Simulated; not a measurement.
Geometry relaxation of Co (part 2 of 3)

The same run, continued: Co (slab, 3 atoms in the cell); DFT PBEsol, scalar-relativistic, plane waves, PAW, spin-polarised; cutoff 420 eV, 12×12×1 k-mesh, Gaussian smearing of 0.1 eV, collinear spins. The structure derives from a Materials Project entry. The input holds or restrains some coordinates. It belongs to a series of runs on one base structure; here: clean slab, lower half held.

Geometry of the input (Å; fractional positions):
```
2.4564  0.0000  0.0000
-1.2282  2.1273  0.0000
0.0000  0.0000  20.9695
Co 0.6667  0.3333  0.4054
Co 0.3333  0.6667  0.5000
Co 0.6667  0.3333  0.5946
```

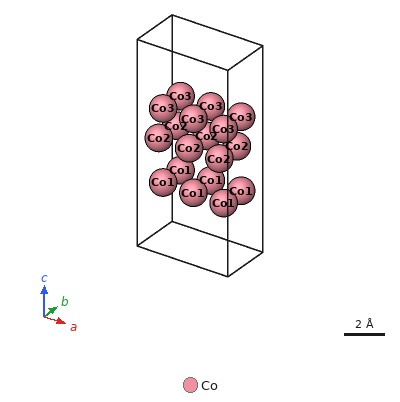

The geometry at step 3 of the log (spheres-only view of the 3 × 2 repeat of the cell, with the vacuum cut short, seen slightly off an axis; atoms are numbered from 1 in the order of the input).

### Output, continued
```
SCF iter   1: F=—  HF=-15277.298958 eV  |F-HF|=—  |Δ(HF+E_count)|=         —  Δρ=1.92e-3 (↑1.41e-3 ↓1.92e-3)  dr2=6.17e-3  dr2_m=2.39e-3  M=5.121 μB ∫|m|=5.547 μB  β_m=1.00  ethr=1.52e-5  p=0.000 e·Å  D=1.56e-5 V/Å  ΔV_dip=-0.00 eV  dr2_dipole=1.26e-3  V_vac-E_F(+/−)=5.12/5.12 eV  ⟨swp⟩=2.5  Hψ=4326  notcnv=0  defer=91
efield: sawtooth ramp at fractional position 0.9800 (handed on by an earlier solve), width 0.0400; the density the first Hamiltonian is built on has a dipole p = 0.000 e·Å; the dipole correction subtracts the counter field D = 1.56e-5 V/Å, which shifts the + side's vacuum level by -0.00 eV against the − side's; the planar-averaged density in the ramp window peaks in size at 1.4e-6 e/Å³
preconditioner: auto → LDOS  [metal: Δε(μ)=0.023 eV  Ē_g=6.973 eV  σ=0.100 eV  W_gap=0.13  n_scr=10 (ndim 8)  ℏωp=18.4 eV  f_vac=0.646  D(μ)=3.26/eV (n_scr^D=14)]
spin=Collinear: LDOS preconditioning applied to the charge; magnetization (m = ρ↑ − ρ↓) channel mixes plain (no charge-response kernel on spin).
SCF iter   2: F=—  HF=-15277.298904 eV  |F-HF|=—  |Δ(HF+E_count)|=   5.39e-5  Δρ=4.32e-4 (↑4.32e-4 ↓3.32e-4)  dr2=5.72e-4  dr2_m=2.28e-5  M=5.120 μB ∫|m|=5.544 μB  β_m=0.31  ethr=1.21e-5  p=0.001 e·Å  D=1.25e-3 V/Å  ΔV_dip=-0.03 eV  dr2_dipole=7.83e-5  V_vac-E_F(+/−)=5.10/5.12 eV  ⟨swp⟩=1.5  Hψ=1380  notcnv=0  defer=91
density mixer auto → msr1: a metal under ldos (density of states about μ 2.79 of a free-electron gas's, 16 screened modes)
SCF iter   3: F=—  HF=-15277.298972 eV  |F-HF|=—  |Δ(HF+E_count)|=   6.79e-5  Δρ=3.77e-4 (↑3.77e-4 ↓2.02e-4)  dr2=1.18e-4  dr2_m=4.55e-5  M=5.118 μB ∫|m|=5.544 μB  β_m=0.53  ethr=1.12e-6  p=0.001 e·Å  D=1.24e-3 V/Å  ΔV_dip=-0.03 eV  dr2_dipole=4.63e-6  V_vac-E_F(+/−)=5.10/5.12 eV  ⟨swp⟩=2.0  Hψ=1726  notcnv=0  defer=91
SCF iter   4: F=—  HF=-15277.299127 eV  |F-HF|=—  |Δ(HF+E_count)|=   1.55e-4  Δρ=2.33e-4 (↑2.33e-4 ↓1.13e-4)  dr2=4.70e-5  dr2_m=2.08e-5  M=5.114 μB ∫|m|=5.540 μB  β_m=0.49  ethr=2.31e-7  p=0.000 e·Å  D=6.44e-4 V/Å  ΔV_dip=-0.01 eV  dr2_dipole=5.33e-6  V_vac-E_F(+/−)=5.11/5.13 eV  ⟨swp⟩=2.2  Hψ=2246  notcnv=0  defer=91
SCF iter   5: F=—  HF=-15277.299137 eV  |F-HF|=—  |Δ(HF+E_count)|=   1.04e-5  Δρ=1.24e-4 (↑1.01e-4 ↓1.24e-4)  dr2=6.40e-6  dr2_m=1.13e-5  M=5.114 μB ∫|m|=5.539 μB  β_m=0.75  ethr=9.21e-8  p=0.000 e·Å  D=4.06e-4 V/Å  ΔV_dip=-0.01 eV  dr2_dipole=1.51e-6  V_vac-E_F(+/−)=5.12/5.13 eV  ⟨swp⟩=2.3  Hψ=1890  notcnv=0  defer=91
SCF iter   6: F=—  HF=-15277.299167 eV  |F-HF|=—  |Δ(HF+E_count)|=   3.04e-5  Δρ=1.27e-4 (↑1.27e-4 ↓4.52e-5)  dr2=1.08e-5  dr2_m=6.46e-6  M=5.112 μB ∫|m|=5.537 μB  β_m=0.87  ethr=1.25e-8  p=0.000 e·Å  D=2.17e-4 V/Å  ΔV_dip=-0.00 eV  dr2_dipole=2.42e-6  V_vac-E_F(+/−)=5.12/5.13 eV  ⟨swp⟩=2.8  Hψ=2638  notcnv=0  defer=91
SCF iter   7: F=—  HF=-15277.299173 eV  |F-HF|=—  |Δ(HF+E_count)|=   5.82e-6  Δρ=7.36e-5 (↑7.36e-5 ↓3.89e-5)  dr2=1.97e-5  dr2_m=4.23e-7  M=5.110 μB ∫|m|=5.535 μB  β_m=0.74  ethr=1.25e-8  p=-0.000 e·Å  D=-2.08e-4 V/Å  ΔV_dip=0.00 eV  dr2_dipole=6.18e-6  V_vac-E_F(+/−)=5.13/5.13 eV  ⟨swp⟩=2.6  Hψ=2374  notcnv=0  defer=91
SCF iter   8: F=—  HF=-15277.299171 eV  |F-HF|=—  |Δ(HF+E_count)|=   2.03e-6  Δρ=4.12e-5 (↑4.12e-5 ↓1.68e-5)  dr2=1.85e-6  dr2_m=2.04e-7  M=5.110 μB ∫|m|=5.536 μB  β_m=0.59  ethr=1.25e-8  p=-0.000 e·Å  D=-1.89e-5 V/Å  ΔV_dip=0.00 eV  dr2_dipole=4.70e-8  V_vac-E_F(+/−)=5.13/5.13 eV  ⟨swp⟩=2.7  Hψ=2464  notcnv=0  defer=91
SCF iter   9: F=—  HF=-15277.299171 eV  |F-HF|=—  |Δ(HF+E_count)|=   1.74e-7  Δρ=1.20e-5 (↑1.20e-5 ↓3.36e-6)  dr2=1.22e-7  dr2_m=3.03e-8  M=5.110 μB ∫|m|=5.536 μB  β_m=0.55  ethr=3.64e-9  p=-0.000 e·Å  D=-1.52e-5 V/Å  ΔV_dip=0.00 eV  dr2_dipole=6.07e-9  V_vac-E_F(+/−)=5.13/5.13 eV  ⟨swp⟩=2.3  Hψ=1977  notcnv=0  defer=91
iter 10 did not close the SCF: its close was put off until two iterations running show no level that it waits for move by more than its bar (scf_convergence_deferred on its scf_iter line)
SCF iter  10: F=-15277.299170 eV  HF=-15277.299171 eV  |F-HF|=1.78e-6  |Δ(HF+E_count)|=   2.02e-7  Δρ=3.58e-5 (↑3.74e-6 ↓3.58e-5)  dr2=2.03e-6  dr2_m=2.76e-7  M=5.110 μB ∫|m|=5.535 μB  β_m=0.64  ethr=2.39e-10  p=-0.000 e·Å  D=-1.14e-5 V/Å  ΔV_dip=0.00 eV  dr2_dipole=8.93e-10  V_vac-E_F(+/−)=5.13/5.13 eV  ⟨swp⟩=16.0  Hψ=11299  notcnv=0
iter 11 did not close the SCF: its close was put off until two iterations running show no level that it waits for move by more than its bar (scf_convergence_deferred on its scf_iter line)
SCF iter  11: F=-15277.299170 eV  HF=-15277.299171 eV  |F-HF|=8.92e-7  |Δ(HF+E_count)|=   1.00e-8  Δρ=2.50e-5 (↑2.75e-6 ↓2.50e-5)  dr2=9.91e-7  dr2_m=1.38e-7  M=5.110 μB ∫|m|=5.535 μB  β_m=0.82  ethr=2.39e-10  p=-0.000 e·Å  D=-9.94e-6 V/Å  ΔV_dip=0.00 eV  dr2_dipole=1.20e-8  V_vac-E_F(+/−)=5.13/5.13 eV  ⟨swp⟩=10.5  Hψ=8779  notcnv=0
SCF iter  12: F=-15277.299171 eV  HF=-15277.299171 eV  |F-HF|=2.59e-7  |Δ(HF+E_count)|=   2.29e-8  Δρ=9.81e-6 (↑4.42e-6 ↓9.81e-6)  dr2=2.71e-7  dr2_m=8.23e-9  M=5.110 μB ∫|m|=5.536 μB  ethr=2.39e-10  p=-0.000 e·Å  D=-3.29e-6 V/Å  ΔV_dip=0.00 eV  dr2_dipole=1.53e-8  V_vac-E_F(+/−)=5.13/5.13 eV  ⟨swp⟩=10.7  Hψ=9104  notcnv=0
SCF 2 converged in 12 iterations: F = -15277.299171 eV  dr2 = 2.71e-7
relax step   2: F+E_penalty+E_count = -15277.29917100 eV  Δ(F+E_penalty+E_count) = -3.934e-3 eV  max|allowed force component| = 1.211e-1 eV/Å  Δτ_max = 0.0244 Å  (12 SCF iters, dr2 threshold 2.50e-6 eV, accepted)
SCF iter   1: F=—  HF=-15277.301381 eV  |F-HF|=—  |Δ(HF+E_count)|=         —  Δρ=2.82e-3 (↑1.80e-3 ↓2.82e-3)  dr2=2.20e-2  dr2_m=4.59e-3  M=5.104 μB ∫|m|=5.524 μB  β_m=1.00  ethr=2.15e-4  p=-0.000 e·Å  D=-2.28e-6 V/Å  ΔV_dip=0.00 eV  dr2_dipole=4.92e-3  V_vac-E_F(+/−)=5.12/5.12 eV  ⟨swp⟩=4.5  Hψ=3130  notcnv=0  defer=91
efield: sawtooth ramp at fractional position 0.9800 (handed on by an earlier solve), width 0.0400; the density the first Hamiltonian is built on has a dipole p = -0.000 e·Å; the dipole correction subtracts the counter field D = -2.28e-6 V/Å, which shifts the + side's vacuum level by +0.00 eV against the − side's; the planar-averaged density in the ramp window peaks in size at 4.7e-6 e/Å³
preconditioner: auto → LDOS  [metal: Δε(μ)=0.023 eV  Ē_g=7.000 eV  σ=0.100 eV  W_gap=0.13  n_scr=16 (ndim 8)  ℏωp=18.4 eV  f_vac=0.652  D(μ)=3.26/eV (n_scr^D=14)]
spin=Collinear: LDOS preconditioning applied to the charge; magnetization (m = ρ↑ − ρ↓) channel mixes plain (no charge-response kernel on spin).
SCF iter   2: F=—  HF=-15277.301076 eV  |F-HF|=—  |Δ(HF+E_count)|=   3.05e-4  Δρ=9.59e-4 (↑9.59e-4 ↓5.19e-4)  dr2=2.82e-3  dr2_m=1.28e-4  M=5.100 μB ∫|m|=5.519 μB  β_m=0.30  ethr=4.31e-5  p=0.001 e·Å  D=2.43e-3 V/Å  ΔV_dip=-0.05 eV  dr2_dipole=3.13e-4  V_vac-E_F(+/−)=5.07/5.13 eV  ⟨swp⟩=1.8  Hψ=1819  notcnv=0  defer=91
density mixer auto → msr1: a metal under ldos (density of states about μ 2.81 of a free-electron gas's, 16 screened modes)
SCF iter   3: F=—  HF=-15277.301020 eV  |F-HF|=—  |Δ(HF+E_count)|=   5.55e-5  Δρ=7.72e-4 (↑7.72e-4 ↓3.61e-4)  dr2=5.69e-4  dr2_m=2.51e-4  M=5.098 μB ∫|m|=5.518 μB  β_m=0.57  ethr=5.53e-6  p=0.001 e·Å  D=1.92e-3 V/Å  ΔV_dip=-0.04 eV  dr2_dipole=6.09e-5  V_vac-E_F(+/−)=5.08/5.12 eV  ⟨swp⟩=1.9  Hψ=1580  notcnv=0  defer=91
SCF iter   4: F=—  HF=-15277.301309 eV  |F-HF|=—  |Δ(HF+E_count)|=   2.88e-4  Δρ=3.88e-4 (↑3.88e-4 ↓2.05e-4)  dr2=2.48e-4  dr2_m=4.88e-5  M=5.094 μB ∫|m|=5.514 μB  β_m=0.53  ethr=1.12e-6  p=0.001 e·Å  D=1.30e-3 V/Å  ΔV_dip=-0.03 eV  dr2_dipole=6.89e-5  V_vac-E_F(+/−)=5.10/5.13 eV  ⟨swp⟩=2.1  Hψ=1773  notcnv=0  defer=91
SCF iter   5: F=—  HF=-15277.301307 eV  |F-HF|=—  |Δ(HF+E_count)|=   1.81e-6  Δρ=1.50e-4 (↑1.28e-4 ↓1.50e-4)  dr2=1.31e-5  dr2_m=1.44e-5  M=5.093 μB ∫|m|=5.512 μB  β_m=0.61  ethr=4.87e-7  p=0.000 e·Å  D=1.47e-4 V/Å  ΔV_dip=-0.00 eV  dr2_dipole=1.75e-7  V_vac-E_F(+/−)=5.12/5.12 eV  ⟨swp⟩=2.1  Hψ=1804  notcnv=0  defer=91
SCF iter   6: F=—  HF=-15277.301313 eV  |F-HF|=—  |Δ(HF+E_count)|=   5.84e-6  Δρ=8.20e-5 (↑8.20e-5 ↓6.13e-5)  dr2=8.31e-6  dr2_m=3.21e-6  M=5.093 μB ∫|m|=5.512 μB  β_m=0.66  ethr=2.57e-8  p=0.000 e·Å  D=1.93e-4 V/Å  ΔV_dip=-0.00 eV  dr2_dipole=1.59e-6  V_vac-E_F(+/−)=5.12/5.12 eV  ⟨swp⟩=3.7  Hψ=2838  notcnv=0  defer=91
SCF iter   7: F=—  HF=-15277.301313 eV  |F-HF|=—  |Δ(HF+E_count)|=   2.57e-7  Δρ=4.36e-5 (↑1.90e-5 ↓4.36e-5)  dr2=2.04e-6  dr2_m=4.10e-7  M=5.092 μB ∫|m|=5.511 μB  β_m=0.64  ethr=1.63e-8  p=0.000 e·Å  D=6.63e-5 V/Å  ΔV_dip=-0.00 eV  dr2_dipole=1.02e-7  V_vac-E_F(+/−)=5.12/5.12 eV  ⟨swp⟩=2.2  Hψ=1906  notcnv=0  defer=91
SCF iter   8: F=—  HF=-15277.301312 eV  |F-HF|=—  |Δ(HF+E_count)|=   1.55e-7  Δρ=2.00e-5 (↑2.00e-5 ↓7.44e-6)  dr2=2.97e-7  dr2_m=1.21e-7  M=5.092 μB ∫|m|=5.511 μB  β_m=0.54  ethr=4.00e-9  p=0.000 e·Å  D=8.77e-6 V/Å  ΔV_dip=-0.00 eV  dr2_dipole=1.98e-10  V_vac-E_F(+/−)=5.12/5.12 eV  ⟨swp⟩=2.4  Hψ=2249  notcnv=0  defer=91
iter 9 did not close the SCF: its close was put off until two iterations running show no level that it waits for move by more than its bar (scf_convergence_deferred on its scf_iter line)
SCF iter   9: F=-15277.301312 eV  HF=-15277.301312 eV  |F-HF|=2.80e-8  |Δ(HF+E_count)|=   1.82e-8  Δρ=4.54e-6 (↑4.45e-6 ↓4.54e-6)  dr2=5.02e-8  dr2_m=1.04e-8  M=5.092 μB ∫|m|=5.511 μB  β_m=0.52  ethr=5.83e-10  p=0.000 e·Å  D=1.55e-6 V/Å  ΔV_dip=-0.00 eV  dr2_dipole=2.39e-9  V_vac-E_F(+/−)=5.12/5.12 eV  ⟨swp⟩=16.2  Hψ=11431  notcnv=0
SCF iter  10: F=-15277.301312 eV  HF=-15277.301312 eV  |F-HF|=1.02e-8  |Δ(HF+E_count)|=   6.38e-9  Δρ=1.44e-6 (↑1.44e-6 ↓1.20e-6)  dr2=4.59e-9  dr2_m=3.60e-10  M=5.092 μB ∫|m|=5.511 μB  ethr=9.85e-11  p=0.000 e·Å  D=3.14e-6 V/Å  ΔV_dip=-0.00 eV  dr2_dipole=2.44e-11  V_vac-E_F(+/−)=5.12/5.12 eV  ⟨swp⟩=9.9  Hψ=8852  notcnv=0
SCF 3 converged in 10 iterations: F = -15277.301312 eV  dr2 = 4.59e-9
relax step   3: F+E_penalty+E_count = -15277.30131239 eV  Δ(F+E_penalty+E_count) = -2.141e-3 eV  max|allowed force component| = 8.783e-3 eV/Å  Δτ_max = 0.0326 Å  (10 SCF iters, dr2 threshold 9.16e-7 eV, accepted)
iter 1 solved again at ethr=3.44e-12 eV; its pass at ethr=3.10e-3 eV (dr2=1.76e-9 eV) is discarded
SCF iter   1: F=—  HF=-15277.301312 eV  |F-HF|=—  |Δ(HF+E_count)|=         —  Δρ=1.35e-6 (↑1.35e-6 ↓9.30e-7)  dr2=1.76e-9  dr2_m=6.68e-10  M=5.092 μB ∫|m|=5.511 μB  β_m=1.00  ethr=3.44e-12  p=0.000 e·Å  D=3.14e-6 V/Å  ΔV_dip=-0.00 eV  dr2_dipole=1.95e-11  V_vac-E_F(+/−)=5.12/5.12 eV  ⟨swp⟩=1.8  Hψ=3555  notcnv=0
efield: sawtooth ramp at fractional position 0.9800 (handed on by an earlier solve), width 0.0400; the density the first Hamiltonian is built on has a dipole p = 0.000 e·Å; the dipole correction subtracts the counter field D = 3.14e-6 V/Å, which shifts the + side's vacuum level by -0.00 eV against the − side's; the planar-averaged density in the ramp window peaks in size at 3.8e-6 e/Å³
preconditioner: auto → LDOS  [metal: Δε(μ)=0.034 eV  Ē_g=6.990 eV  σ=0.100 eV  W_gap=0.19  n_scr=10 (ndim 8)  ℏωp=18.4 eV  f_vac=0.651  D(μ)=3.34/eV (n_scr^D=14)]
spin=Collinear: LDOS preconditioning applied to the charge; magnetization (m = ρ↑ − ρ↓) channel mixes plain (no charge-response kernel on spin).
SCF iter   2: F=-15277.301312 eV  HF=-15277.301312 eV  |F-HF|=6.33e-9  |Δ(HF+E_count)|=   6.50e-9  Δρ=7.70e-7 (↑3.52e-7 ↓7.70e-7)  dr2=1.30e-9  dr2_m=1.27e-10  M=5.092 μB ∫|m|=5.511 μB  ethr=3.44e-12  p=0.000 e·Å  D=3.30e-6 V/Å  ΔV_dip=-0.00 eV  dr2_dipole=3.09e-11  V_vac-E_F(+/−)=5.12/5.12 eV  ⟨swp⟩=8.7  Hψ=8025  notcnv=0
SCF 4 converged in 2 iterations: F = -15277.301312 eV  dr2 = 1.30e-9
relax step   4: F+E_penalty+E_count = -15277.30131240 eV  Δ(F+E_penalty+E_count) = -2.219e-9 eV  max|allowed force component| = 8.787e-3 eV/Å  Δτ_max = 0.0000 Å  (2 SCF iters, accepted)
WARN: The output density's exchange-correlation potential varies sharply where the density is thin. Do not read a vacuum level from v_tot or v_xc, or from such a field of the output density. On a cell that repeats whose density bears no net charge and no dipole along the vacuum's axis use v_es (v_loc + v_h of the components); under efield.dipole_correction with no amplitude use v_es + v_field, which holds any external_charges[].barrier, or the levels of the report's work_function block, which leave it out; under a non-zero efield.amplitude the vacuum is tilted and has no level; on a cell that repeats and bears such a dipole with no correction it is tilted too, and efield.dipole_correction with no amplitude gives each side of its ramp a level where efield: is served; in a cell that repeats whose density bears a net charge (total_charge, or a fill off its count) it is curved and has none; of a slab under crystal.periodic whose density bears no net charge use v_es, which has a level on each side, short of where the two are joined; of another it falls or rises all the way out and has none; of a slab beside external_charges read slab_vacuum_level instead, which it has where they leave it neutral. The grid or the basis barely resolves most such structure, and the values can differ between equally converged runs; as a rule a tighter scf.convergence.dr2_threshold does not remove it. Where the density itself ripples (under the LDA too) a higher basis.ecutwfc lessens it. The files hold the spikes' plane waves up to the density's cutoff. Files: v_tot_of_output_density and the like, and their columns of v_z.tsv (output.write_potential); v_xc_of_output_density and the like, and their columns of v_comp_z.tsv (output.write_potential_components). Measured: with its Gaussian average of σ = 0.25 Å subtracted twice, the exchange-correlation potential is over 0.1 eV at 255 of the grid points where the equally averaged density (valence and model cores) is under 1e-3 e/Å³, and 0.343 eV at the most among them, at an averaged density of 1.2e-8 e/Å³. The input density's (outcome.potential() and, of a run that writes arrays, v_tot and v_xc) is over 0.1 eV, so measured, at 41 points of its own thin density, 0.340 eV at the most. See output.write_potential in the manual, Limitations
SCF converged after 2 iterations
Stability not checked: this state was not tested for a lower state beside it, because the mixer in use, unlike msr1, does not test its closes by its own steps (another_mixer; see scf.mixing.algorithm and scf.lower_state_search)
Magnetization: 5.0923 μB (28.0461 up, 22.9539 down)
Absolute magnetization: 5.5125 μB (∫|ρ↑−ρ↓|, with the PAW one-centre terms)
Spin contamination: 0.0926 ħ² per cell (⟨S²⟩ above its minimum at these occupations)
Per-site moments (μB) at R_I (Å): [(1.7670626914156184, 0.9967240427095791), (1.7213698445863674, 0.9966563877714739), (1.7670004576247593, 0.9966563877714739)]
Free energy (F): -15277.301312 eV
Harris-Foulkes:  -15277.301312 eV  (|F-HF|=6.33e-9)
Internal energy: -15277.284618 eV  (E = F + TS)
E sigma→0 (E₀):  -15277.292965 eV
Entropy (-TS):   -0.016694 eV (-5.565 meV/atom)
Fermi energy:    1.989660 eV
Dipole field:    D = -0.000007 V/Å  (p = -0.000004 e·Å, saw-weighted, corrected)
Work function:   Φ+ = 5.1195 eV   Φ− = 5.1194 eV
Levels:          The Fermi level and band energies are counted from a zero that moves with the ramp; work functions are not
--- Per-component energies (eV) ---
  E_band       = -1577.351477
  E_kinetic    = 1361.009759
  E_local      = -92506.579542  (includes V_loc(G=0)·N_el)
  E_nonlocal   = 1370.985439
  E_hartree    = 45137.151070
  E_xc         = -471.238467
  E_vxc        = -610.822397  (∫ρ·V_xc dr)
  E_paw        = -4450.708156  (= ΣΔE_a)
  E_vpaw       = -1466.254058  (= ΣTr[D̂ρ^β])
  E_aug_tail   = 0.000185  (compensation charges beyond the density's cutoff)
  E_efield     = 0.000000  (sawtooth field / dipole correction)
  E_vefield    = -0.000010  (∫n·V_field dr)
  E_ewald      = 34281.529837
  E_core_change = 0.565258  (= ΣΔE_core)
  E_smearing   = -0.016694  (= −TS)
  E_closure    = 0.000000  (closes the sum)
  Σ components = -15277.301312   (vs F -15277.301312, Δ=0.00e0)
--- Forces (eV/Å), atoms counted from 1 ---
  atom   1  Co     0.00000000     0.00000000     0.00984381
  atom   2  Co    -0.00000000     0.00000000    -0.00105358
  atom   3  Co    -0.00000000    -0.00000000    -0.00878671
  max |Σ_I F_I| component: 3.52e-6 eV/Å
--- Band table (eV; the first three rows and the last of 38) ---
  k-point 0 ↑: bands = ["-93.8707", "-93.7250", "-93.7195", "-57.4300", "-57.1783", "-57.0865", "-57.0712", "-57.0712", "-56.9404", "-56.9404", "-56.9364", "-56.9364", "-6.6447", "-4.5765", "-3.5075", "-0.9203", "-0.8380", "-0.7566", "-0.7566", "-0.6234", "-0.6234", "-0.3628", "-0.3628", "0.2836", "0.2836", "0.7391", "0.8976", "0.8976", "1.1489", "1.1489", "2.1671", "6.7613", "7.1078", "7.7148"]
  k-point 1 ↑: bands = ["-93.8675", "-93.7221", "-93.7169", "-57.4242", "-57.1813", "-57.0890", "-57.0846", "-57.0762", "-56.9574", "-56.9553", "-56.9449", "-56.9405", "-6.4001", "-4.3490", "-3.3243", "-1.0582", "-0.9337", "-0.7861", "-0.6452", "-0.6225", "-0.5420", "-0.4200", "-0.2526", "0.1883", "0.2516", "0.3309", "0.7353", "0.8809", "1.1664", "1.4935", "2.9424", "6.9806", "7.3502", "7.9305"]
  k-point 2 ↑: bands = ["-93.8588", "-93.7143", "-93.7100", "-57.4084", "-57.2005", "-57.1105", "-57.0976", "-57.0898", "-57.0065", "-57.0023", "-56.9573", "-56.9518", "-5.7025", "-3.7400", "-2.8581", "-1.3540", "-1.1981", "-0.9424", "-0.6851", "-0.4327", "-0.3881", "-0.3405", "-0.2443", "0.0569", "0.1035", "0.2538", "0.6940", "0.8456", "1.2027", "2.3129", "4.2625", "7.6327", "8.0745", "8.5757"]
  k-point 18 ↓: bands = ["-91.7227", "-91.5604", "-91.5603", "-55.2870", "-55.2695", "-55.2677", "-55.1123", "-55.1113", "-55.0947", "-55.0526", "-55.0006", "-54.9681", "-1.0880", "-0.9845", "-0.8856", "-0.6472", "-0.2591", "0.2928", "0.7470", "0.8165", "0.9030", "0.9654", "1.8241", "2.7047", "2.7985", "2.9124", "3.0606", "8.1419", "8.4176", "8.7947", "9.0702", "9.9880", "11.8546", "12.3687"]
--- Relaxed structure (4 steps of the walk, 4 accepted, 0 SCFs on fresh bases) ---
  F+E_penalty+E_count = -15277.30131240 eV   max|allowed force component| = 8.787e-3 eV/Å
  atoms:
    - { symbol: Co, position: [0.6666666666666665, 0.33333333333333326, 0.4053511872] }
    - { symbol: Co, position: [0.33333333333333326, 0.6666666666666665, 0.4986447858226484] }
    - { symbol: Co, position: [0.6666666666666665, 0.33333333333333326, 0.5919287237701595] }
--- Löwdin populations: 3 sites ---
  site symbol       q [e]    m [muB]
     0     Co     16.7911     1.7757
     1     Co     16.7715     1.7216
     2     Co     16.7911     1.7757
  spilling = 0.012673 (of n_electrons = 51.000000)
```

Timing: a run of the PBEsol relaxation behind this (3 atoms in its input) needed 3.4 min on one thread of Intel Xeon at 2.5 GHz (Skylake/Cascade Lake), with a peak memory of 0.44 GiB. Command: `dft run input.yaml --threads 1 --pin off --max-ram 2560MiB --backend cpu --events-out ev --progress --plain --runs-dir out`. The host was shared, so the time is rough. The program was a development build.
